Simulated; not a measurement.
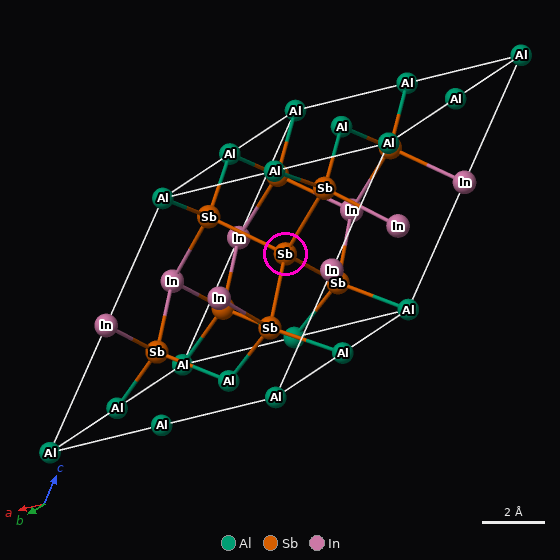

Ball-and-stick representation of a periodic structure, projected from a general direction. The wireframe shows the supercell. The host is AlInSb$_{2}$, in a cell of 16 sites, and the cell is neutral. A ring marks the defect's site.

How does this supercell depart from the perfect host?

Answer. Antimony on an indium site (an antisite). It is bonded to four Sb in a tetrahedral arrangement at about 3.0 Å.

The atoms were relaxed in the host's cell with DFT PBE, scalar-relativistic, plane waves, PAW.

Time and hardware: the PBE relaxation behind this took 3.9 min of wall time on 4 threads of Intel Xeon at 2.5 GHz (Skylake/Cascade Lake). Shared machine; development build.
